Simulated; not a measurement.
## Al₁₂NiN₁₂: single-point calculation (part 1 of 2)

System: Al₁₂NiN₁₂ (slab, 25 atoms in the cell).
Method: DFT PBE+D3(BJ), scalar-relativistic, plane waves, PAW, spin-polarised.

The structure derives from an entry of the Crystallography Open Database. It belongs to a series of runs on one base structure; here: Ni lifted by +0.30 A from its best place. Figures and captions count atoms from 1; the log counts them from 0 in places.

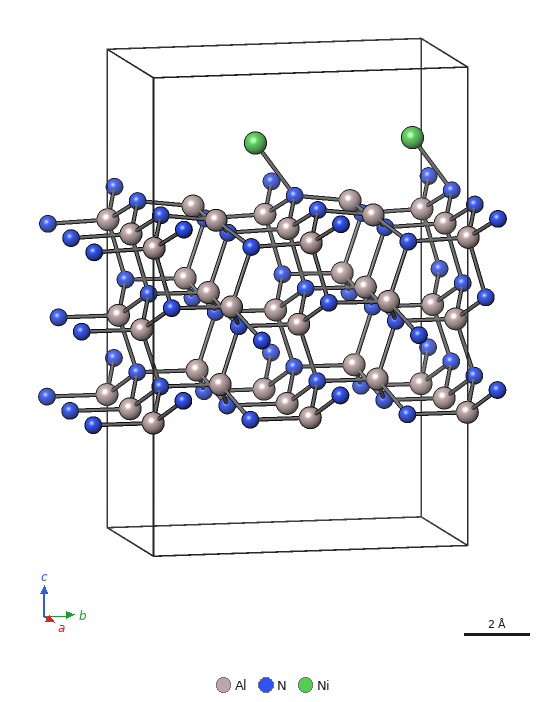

Figure 1. The input geometry (ball-and-stick view of the 1 × 2 repeat of the cell, with the vacuum cut short, seen slightly off an axis; bonded neighbours outside the cell are drawn too). An atom can appear more than once, as a periodic image.

Results in brief

| quantity | value |
| --- | --- |
| outcome | converged |
| electrons treated | 114 |
| free energy | −16924.0060 eV |
| work function, top face | 3.73 eV |
| work function, bottom face | 3.59 eV |
| Fermi energy | 0.749 eV |
| gap on the k-point mesh | 0.07 eV |
| net moment of the cell | 0.03 μB |
| integrated absolute moment | 0.92 μB |
| work function (upper face) | 3.73 eV |
| largest force (length of the vector) | 2.848 eV/Å |
| hardware | 4 threads of AMD EPYC (Zen 5), 32 GiB of memory available, shared host |
| wall time | 38 s (CPU time 2.5 min) |
| peak memory | 2.4 GiB |

Notes

Warnings of the run: the exchange-correlation potential is rough where the density is thin. Semilocal DFT without U tends to delocalise the d electrons of such compounds and to underestimate the gap.

The input
```yaml
crystal:
  lattice:
    - [6.2188310381, 0.0, 0.0]
    - [0.0, 4.97878456, 0.0]
    - [0.0, 0.0, 25.2832766044]
  atoms:
    - { symbol: Al, position: [0.5, 0.9984424904, 0.3361906027] }
    - { symbol: Al, position: [0.0, 0.9984424904, 0.3361906027] }
    - { symbol: "N", position: [0.5, 0.6165575096, 0.3361906027] }
    - { symbol: "N", position: [0.0, 0.6165575096, 0.3361906027] }
    - { symbol: Al, position: [0.75, 0.4984424904, 0.3716927632] }
    - { symbol: Al, position: [0.25, 0.4984424904, 0.3716927632] }
    - { symbol: "N", position: [0.75, 0.1165575096, 0.3716927632] }
    - { symbol: "N", position: [0.25, 0.1165575096, 0.3716927632] }
    - { symbol: Al, position: [0.75, 0.9984424904, 0.4426970842] }
    - { symbol: Al, position: [0.25, 0.9984424904, 0.4426970842] }
    - { symbol: "N", position: [0.75, 0.6165575096, 0.4426970842] }
    - { symbol: "N", position: [0.25, 0.6165575096, 0.4426970842] }
    - { symbol: Al, position: [0.0, 0.4965493843, 0.476302843] }
    - { symbol: Al, position: [0.5, 0.4965493843, 0.476302843] }
    - { symbol: "N", position: [0.0, 0.1161930124, 0.4771841547] }
    - { symbol: "N", position: [0.5, 0.1161930124, 0.4771841547] }
    - { symbol: Al, position: [0.0, 1.0043842867, 0.5518683904] }
    - { symbol: Al, position: [0.5, 1.0043842867, 0.5518683904] }
    - { symbol: "N", position: [0.0, 0.6226538851, 0.5492813068] }
    - { symbol: "N", position: [0.5, 0.6226538851, 0.5492813068] }
    - { symbol: Al, position: [0.25, 0.4727202224, 0.5743980602] }
    - { symbol: Al, position: [0.75, 0.4727202224, 0.5743980602] }
    - { symbol: "N", position: [0.25, 0.1199057897, 0.5828700198] }
    - { symbol: "N", position: [0.75, 0.1199057897, 0.5828700198] }
    - { symbol: Ni, position: [0.25, 0.8699057897, 0.6494857974], spin: 2.0 }
basis:
  ecutwfc: 420
kpoints:
  mp_grid: { grid: [5, 6, 1] }
hamiltonian:
  xc: pbe
  dispersion: d3bj
scf:
  occupations: { method: gaussian, width: 0.05 }
output:
  forces: true
  stress: true
  eigenvalues: true
  populations: true
  write_density: true
  write_potential: true
  elf: true
  volumetric_format: npy
magnetization:
  spin_polarized: true
efield:
  axis: 3
  dipole_correction: true
  ramp_width: 0.04
```

Launched with:
```bash
dft run input.yaml --threads 4 --pin off --max-ram 10240MiB --backend cpu --events-out ev --progress --plain --runs-dir out
```

Log
```
Engine: dft, x86_64-unknown-linux-gnu
Pseudopotentials: kind: paw
Pseudopotential: Al, paw, valence charge 3, recommended cutoff 420 eV (normal), Al.paw
Pseudopotential: N, paw, valence charge 5, recommended cutoff 420 eV (normal), N.paw
Pseudopotential: Ni, paw, valence charge 18, recommended cutoff 420 eV (normal), Ni.paw
Functional definition: PBE
  parameter kappa = 0.804
  parameter beta = 0.06672455060314922
  exchange = pbe_x(kappa = kappa, mu = beta*pi^2/3)
  correlation = pbe_c(beta = beta)
Crystal: 25 atoms, lattice volume = 782.826 Å³
Basis set: ecut = 420 eV, 15353 PW (Γ), exchange–correlation on 90×72×360 points (8 copies of the dense FFT grid, shifted against one another)
Bands: 83, of which v1, the nominal top of the filled ones, is band 57 counted from 1 (56 counted from 0)
Symmetry: 2 space group operations
k-points: 12 of 30 (time reversal used)
Non-local potential: Al, projectors of the file, l = 0: 2, l = 1: 2, l = 2: 1
Non-local potential: N, projectors of the file, l = 0: 2, l = 1: 2, l = 2: 1
Non-local potential: Ni, projectors of the file, l = 0: 3, l = 1: 2, l = 2: 3, l = 3: 1
PAW form: soft (Blöchl's): semilocal exchange-correlation on the pseudo side does not see the compensation charge
PAW one-centre angular grid: Al, 110 points (default); XC on 64 Gauss nodes
PAW one-centre angular grid: N, 110 points (default); XC on 64 Gauss nodes
PAW one-centre angular grid: Ni, 590 points (default); XC on 64 Gauss nodes
Initial density: superposition of atomic densities (neutral atoms: chi_scale 0, normalization atom)
Starting moments: Σ|m| = 2 μB on 1 of 25 sites
Initial wavefunctions: pseudopotential atomic-orbital guess
Functional: x = pbe(κ = 0.804, μ = 0.2195149727645171), c = pbe(β = 0.06672455060314922)
SCF iter   1: F=—  HF=-16957.870784 eV  |F-HF|=—  |Δ(HF+E_count)|=         —  Δρ=5.58e-2 (↑5.31e-2 ↓5.58e-2)  dr2=1.20e2  dr2_m=1.00e0  M=1.264 μB ∫|m|=1.429 μB  β_m=0.81  ethr=3.10e-3  p=-0.000 e·Å  D=-1.37e-6 V/Å  ΔV_dip=0.00 eV  dr2_dipole=9.48e-2  V_vac-E_F(+/−)=6.74/6.74 eV  ⟨swp⟩=8.7  Hψ=10179  notcnv=0  defer=192
Mixer restart at iter 1: flushing history
efield: sawtooth ramp at fractional position 0.9728 (placed from the atoms, in the widest stretch of the axis that holds none; the zero of the levels goes with the place), width 0.0400; the density the first Hamiltonian is built on has a dipole p = -0.000 e·Å; the dipole correction subtracts the counter field D = -1.37e-6 V/Å, which shifts the + side's vacuum level by +0.00 eV against the − side's; the planar-averaged density in the ramp window peaks in size at 1.6e-6 e/Å³
preconditioner: auto → LDOS  [metal: Δε(μ)=0.010 eV  Ē_g=13.148 eV  σ=0.050 eV  W_gap=0.12  n_scr=102 (ndim 8)  ℏωp=13.7 eV  f_vac=0.561  D(μ)=20.31/eV (n_scr^D=134)]
spin=Collinear: LDOS preconditioning applied to the charge; magnetization (m = ρ↑ − ρ↓) channel mixes plain (no charge-response kernel on spin).
SCF iter   2: F=—  HF=-16929.631031 eV  |F-HF|=—  |Δ(HF+E_count)|=    2.82e1  Δρ=2.25e-2 (↑2.20e-2 ↓2.25e-2)  dr2=2.59e1  dr2_m=1.22e-1  M=0.893 μB ∫|m|=1.417 μB  β_m=0.38  ethr=3.10e-3  p=-0.264 e·Å  D=-6.11e-2 V/Å  ΔV_dip=1.54 eV  dr2_dipole=1.31e0  V_vac-E_F(+/−)=6.08/4.53 eV  ⟨swp⟩=4.4  Hψ=4923  notcnv=0  defer=480
density mixer auto → msr1: a metal under ldos (density of states about μ 0.68 of a free-electron gas's, 102 screened modes)
SCF iter   3: F=—  HF=-16924.738908 eV  |F-HF|=—  |Δ(HF+E_count)|=    4.89e0  Δρ=1.17e-2 (↑1.15e-2 ↓1.17e-2)  dr2=5.64e0  dr2_m=6.90e-2  M=0.710 μB ∫|m|=1.293 μB  β_m=0.59  ethr=3.10e-3  p=-0.282 e·Å  D=-6.51e-2 V/Å  ΔV_dip=1.65 eV  dr2_dipole=5.59e-1  V_vac-E_F(+/−)=5.27/3.62 eV  ⟨swp⟩=3.5  Hψ=3864  notcnv=0  defer=471
SCF iter   4: F=—  HF=-16923.957464 eV  |F-HF|=—  |Δ(HF+E_count)|=   7.81e-1  Δρ=5.07e-3 (↑4.01e-3 ↓5.07e-3)  dr2=5.53e-1  dr2_m=7.83e-2  M=0.508 μB ∫|m|=1.105 μB  β_m=0.66  ethr=3.10e-3  p=-0.129 e·Å  D=-2.99e-2 V/Å  ΔV_dip=0.76 eV  dr2_dipole=5.97e-2  V_vac-E_F(+/−)=4.35/3.59 eV  ⟨swp⟩=3.5  Hψ=3172  notcnv=0  defer=484
SCF iter   5: F=—  HF=-16923.960426 eV  |F-HF|=—  |Δ(HF+E_count)|=   2.96e-3  Δρ=3.37e-3 (↑2.59e-3 ↓3.37e-3)  dr2=1.44e-1  dr2_m=3.84e-2  M=0.352 μB ∫|m|=1.035 μB  β_m=0.72  ethr=4.85e-4  p=-0.084 e·Å  D=-1.94e-2 V/Å  ΔV_dip=0.49 eV  dr2_dipole=9.66e-3  V_vac-E_F(+/−)=3.98/3.49 eV  ⟨swp⟩=3.5  Hψ=3251  notcnv=0  defer=494
SCF iter   6: F=—  HF=-16923.993333 eV  |F-HF|=—  |Δ(HF+E_count)|=   3.29e-2  Δρ=3.53e-3 (↑2.16e-3 ↓3.53e-3)  dr2=1.23e-1  dr2_m=3.73e-2  M=0.158 μB ∫|m|=0.979 μB  β_m=0.74  ethr=1.26e-4  p=-0.024 e·Å  D=-5.56e-3 V/Å  ΔV_dip=0.14 eV  dr2_dipole=4.15e-4  V_vac-E_F(+/−)=3.77/3.62 eV  ⟨swp⟩=2.4  Hψ=3370  notcnv=0  defer=498
SCF iter   7: F=—  HF=-16924.006446 eV  |F-HF|=—  |Δ(HF+E_count)|=   1.31e-2  Δρ=1.56e-3 (↑1.25e-3 ↓1.56e-3)  dr2=5.08e-2  dr2_m=7.16e-3  M=0.055 μB ∫|m|=0.968 μB  β_m=0.72  ethr=1.08e-4  p=0.003 e·Å  D=6.37e-4 V/Å  ΔV_dip=-0.02 eV  dr2_dipole=4.45e-3  V_vac-E_F(+/−)=3.64/3.66 eV  ⟨swp⟩=2.6  Hψ=3554  notcnv=0  defer=503
SCF iter   8: F=—  HF=-16924.008202 eV  |F-HF|=—  |Δ(HF+E_count)|=   1.76e-3  Δρ=9.20e-4 (↑9.20e-4 ↓8.94e-4)  dr2=2.59e-2  dr2_m=2.67e-3  M=0.033 μB ∫|m|=0.968 μB  β_m=0.68  ethr=4.45e-5  p=0.000 e·Å  D=5.84e-5 V/Å  ΔV_dip=-0.00 eV  dr2_dipole=2.02e-3  V_vac-E_F(+/−)=3.65/3.65 eV  ⟨swp⟩=2.0  Hψ=3278  notcnv=0  defer=506
SCF iter   9: F=—  HF=-16924.006126 eV  |F-HF|=—  |Δ(HF+E_count)|=   2.08e-3  Δρ=6.05e-4 (↑4.83e-4 ↓6.05e-4)  dr2=6.51e-3  dr2_m=1.58e-3  M=0.028 μB ∫|m|=0.958 μB  β_m=0.71  ethr=2.27e-5  p=-0.006 e·Å  D=-1.28e-3 V/Å  ΔV_dip=0.03 eV  dr2_dipole=1.78e-3  V_vac-E_F(+/−)=3.67/3.64 eV  ⟨swp⟩=2.1  Hψ=2846  notcnv=0  defer=506
SCF iter  10: F=—  HF=-16924.006078 eV  |F-HF|=—  |Δ(HF+E_count)|=   4.83e-5  Δρ=3.38e-4 (↑3.11e-4 ↓3.38e-4)  dr2=2.68e-3  dr2_m=3.43e-4  M=0.032 μB ∫|m|=0.949 μB  β_m=0.64  ethr=5.71e-6  p=-0.014 e·Å  D=-3.34e-3 V/Å  ΔV_dip=0.08 eV  dr2_dipole=2.01e-4  V_vac-E_F(+/−)=3.69/3.61 eV  ⟨swp⟩=2.0  Hψ=3267  notcnv=0  defer=506
SCF iter  11: F=—  HF=-16924.005577 eV  |F-HF|=—  |Δ(HF+E_count)|=   5.01e-4  Δρ=2.01e-4 (↑1.33e-4 ↓2.01e-4)  dr2=3.36e-4  dr2_m=1.20e-4  M=0.032 μB ∫|m|=0.942 μB  β_m=0.68  ethr=2.35e-6  p=-0.018 e·Å  D=-4.20e-3 V/Å  ΔV_dip=0.11 eV  dr2_dipole=3.67e-5  V_vac-E_F(+/−)=3.70/3.59 eV  ⟨swp⟩=2.0  Hψ=3308  notcnv=0  defer=506
SCF iter  12: F=—  HF=-16924.005782 eV  |F-HF|=—  |Δ(HF+E_count)|=   2.05e-4  Δρ=1.55e-4 (↑1.16e-4 ↓1.55e-4)  dr2=7.37e-5  dr2_m=1.17e-4  M=0.034 μB ∫|m|=0.934 μB  β_m=0.84  ethr=2.95e-7  p=-0.021 e·Å  D=-4.77e-3 V/Å  ΔV_dip=0.12 eV  dr2_dipole=6.49e-6  V_vac-E_F(+/−)=3.71/3.59 eV  ⟨swp⟩=2.2  Hψ=3223  notcnv=0  defer=506
SCF iter  13: F=—  HF=-16924.005926 eV  |F-HF|=—  |Δ(HF+E_count)|=   1.44e-4  Δρ=1.16e-4 (↑1.16e-4 ↓1.06e-4)  dr2=1.57e-4  dr2_m=5.99e-5  M=0.033 μB ∫|m|=0.922 μB  β_m=0.79  ethr=6.47e-8  p=-0.023 e·Å  D=-5.23e-3 V/Å  ΔV_dip=0.13 eV  dr2_dipole=3.53e-9  V_vac-E_F(+/−)=3.72/3.59 eV  ⟨swp⟩=3.3  Hψ=3904  notcnv=0  defer=506
SCF iter  14: F=—  HF=-16924.005974 eV  |F-HF|=—  |Δ(HF+E_count)|=   4.81e-5  Δρ=1.03e-4 (↑7.39e-5 ↓1.03e-4)  dr2=1.35e-4  dr2_m=3.43e-5  M=0.033 μB ∫|m|=0.912 μB  β_m=0.72  ethr=6.47e-8  p=-0.024 e·Å  D=-5.50e-3 V/Å  ΔV_dip=0.14 eV  dr2_dipole=1.56e-6  V_vac-E_F(+/−)=3.72/3.58 eV  ⟨swp⟩=2.5  Hψ=3420  notcnv=0  defer=506
SCF iter  15: F=—  HF=-16924.006006 eV  |F-HF|=—  |Δ(HF+E_count)|=   3.15e-5  Δρ=7.18e-5 (↑7.10e-5 ↓7.18e-5)  dr2=1.17e-4  dr2_m=1.60e-5  M=0.032 μB ∫|m|=0.900 μB  β_m=0.65  ethr=6.47e-8  p=-0.025 e·Å  D=-5.77e-3 V/Å  ΔV_dip=0.15 eV  dr2_dipole=4.17e-6  V_vac-E_F(+/−)=3.73/3.58 eV  ⟨swp⟩=3.0  Hψ=3390  notcnv=0  defer=507
SCF iter  16: F=—  HF=-16924.005999 eV  |F-HF|=—  |Δ(HF+E_count)|=   6.45e-6  Δρ=4.25e-5 (↑3.55e-5 ↓4.25e-5)  dr2=1.62e-5  dr2_m=6.37e-6  M=0.030 μB ∫|m|=0.894 μB  β_m=0.65  ethr=6.47e-8  p=-0.025 e·Å  D=-5.69e-3 V/Å  ΔV_dip=0.14 eV  dr2_dipole=2.74e-7  V_vac-E_F(+/−)=3.73/3.58 eV  ⟨swp⟩=2.0  Hψ=3190  notcnv=0  defer=507
SCF iter  17: F=—  HF=-16924.006002 eV  |F-HF|=—  |Δ(HF+E_count)|=   2.61e-6  Δρ=2.15e-5 (↑1.47e-5 ↓2.15e-5)  dr2=3.87e-6  dr2_m=1.35e-6  M=0.029 μB ∫|m|=0.892 μB  β_m=0.70  ethr=1.42e-8  p=-0.024 e·Å  D=-5.63e-3 V/Å  ΔV_dip=0.14 eV  dr2_dipole=1.37e-7  V_vac-E_F(+/−)=3.73/3.59 eV  ⟨swp⟩=2.1  Hψ=3327  notcnv=0  defer=507
SCF iter  18: F=—  HF=-16924.006005 eV  |F-HF|=—  |Δ(HF+E_count)|=   3.42e-6  Δρ=1.76e-5 (↑9.16e-6 ↓1.76e-5)  dr2=1.91e-6  dr2_m=8.34e-7  M=0.029 μB ∫|m|=0.891 μB  β_m=0.81  ethr=3.39e-9  p=-0.024 e·Å  D=-5.62e-3 V/Å  ΔV_dip=0.14 eV  dr2_dipole=1.62e-7  V_vac-E_F(+/−)=3.73/3.59 eV  ⟨swp⟩=2.5  Hψ=3360  notcnv=0  defer=507
SCF iter  19: F=—  HF=-16924.006007 eV  |F-HF|=—  |Δ(HF+E_count)|=   1.91e-6  Δρ=1.36e-5 (↑9.38e-6 ↓1.36e-5)  dr2=2.84e-6  dr2_m=4.03e-7  M=0.029 μB ∫|m|=0.891 μB  β_m=0.77  ethr=1.67e-9  p=-0.024 e·Å  D=-5.64e-3 V/Å  ΔV_dip=0.14 eV  dr2_dipole=8.04e-8  V_vac-E_F(+/−)=3.73/3.59 eV  ⟨swp⟩=2.0  Hψ=3362  notcnv=0  defer=507
SCF iter  20: F=—  HF=-16924.006008 eV  |F-HF|=—  |Δ(HF+E_count)|=   6.15e-7  Δρ=1.06e-5 (↑8.34e-6 ↓1.06e-5)  dr2=2.04e-6  dr2_m=2.49e-7  M=0.029 μB ∫|m|=0.891 μB  β_m=0.68  ethr=1.67e-9  p=-0.025 e·Å  D=-5.67e-3 V/Å  ΔV_dip=0.14 eV  dr2_dipole=2.47e-8  V_vac-E_F(+/−)=3.73/3.59 eV  ⟨swp⟩=2.0  Hψ=3285  notcnv=0  defer=507
SCF iter  21: F=—  HF=-16924.006008 eV  |F-HF|=—  |Δ(HF+E_count)|=   6.24e-7  Δρ=4.94e-6 (↑3.77e-6 ↓4.94e-6)  dr2=3.34e-7  dr2_m=7.12e-8  M=0.028 μB ∫|m|=0.890 μB  β_m=0.65  ethr=1.67e-9  p=-0.025 e·Å  D=-5.69e-3 V/Å  ΔV_dip=0.14 eV  dr2_dipole=1.32e-8  V_vac-E_F(+/−)=3.73/3.59 eV  ⟨swp⟩=2.5  Hψ=3386  notcnv=0  defer=507
SCF iter  22: F=—  HF=-16924.006009 eV  |F-HF|=—  |Δ(HF+E_count)|=   2.61e-7  Δρ=3.02e-6 (↑2.40e-6 ↓3.02e-6)  dr2=1.99e-7  dr2_m=1.72e-8  M=0.028 μB ∫|m|=0.889 μB  β_m=0.56  ethr=2.93e-10  p=-0.025 e·Å  D=-5.71e-3 V/Å  ΔV_dip=0.14 eV  dr2_dipole=3.72e-9  V_vac-E_F(+/−)=3.73/3.59 eV  ⟨swp⟩=3.0  Hψ=3685  notcnv=0  defer=507
SCF iter  23: F=—  HF=-16924.006009 eV  |F-HF|=—  |Δ(HF+E_count)|=   4.31e-8  Δρ=1.94e-6 (↑1.94e-6 ↓1.77e-6)  dr2=8.64e-8  dr2_m=5.88e-9  M=0.028 μB ∫|m|=0.889 μB  β_m=0.48  ethr=8.77e-11  p=-0.025 e·Å  D=-5.72e-3 V/Å  ΔV_dip=0.14 eV  dr2_dipole=2.86e-10  V_vac-E_F(+/−)=3.73/3.59 eV  ⟨swp⟩=33.5  Hψ=25834  notcnv=0
SCF iter  24: F=-16924.006009 eV  HF=-16924.006009 eV  |F-HF|=4.91e-9  |Δ(HF+E_count)|=   2.42e-9  Δρ=8.15e-7 (↑8.15e-7 ↓5.62e-7)  dr2=7.84e-9  dr2_m=1.47e-9  M=0.028 μB ∫|m|=0.889 μB  ethr=7.58e-11  p=-0.025 e·Å  D=-5.72e-3 V/Å  ΔV_dip=0.14 eV  dr2_dipole=2.88e-11  V_vac-E_F(+/−)=3.73/3.59 eV  ⟨swp⟩=13.4  Hψ=13359  notcnv=0
SCF 1 converged in 24 iterations: F = -16924.006009 eV  dr2 = 7.84e-9
  greatest PAW one-centre occupation: 1.002 electrons in one spin orbital (limit 2), on the Ni atom at site 24 (counted from 0), in its partial waves of l = 1
```

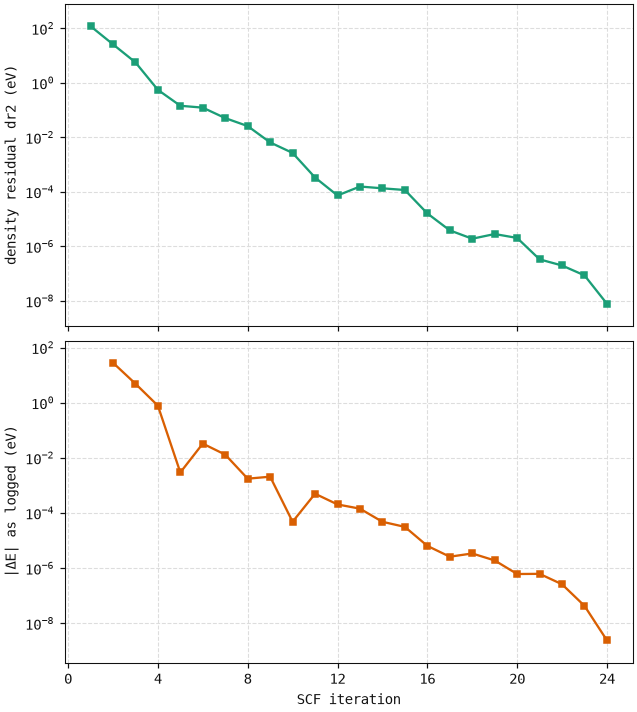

Figure 2. Convergence of the self-consistent field: density residual dr2 and size of the energy change against the SCF iteration. The residual comes down, with one marked jump up, by a factor of about 2, at step 13.
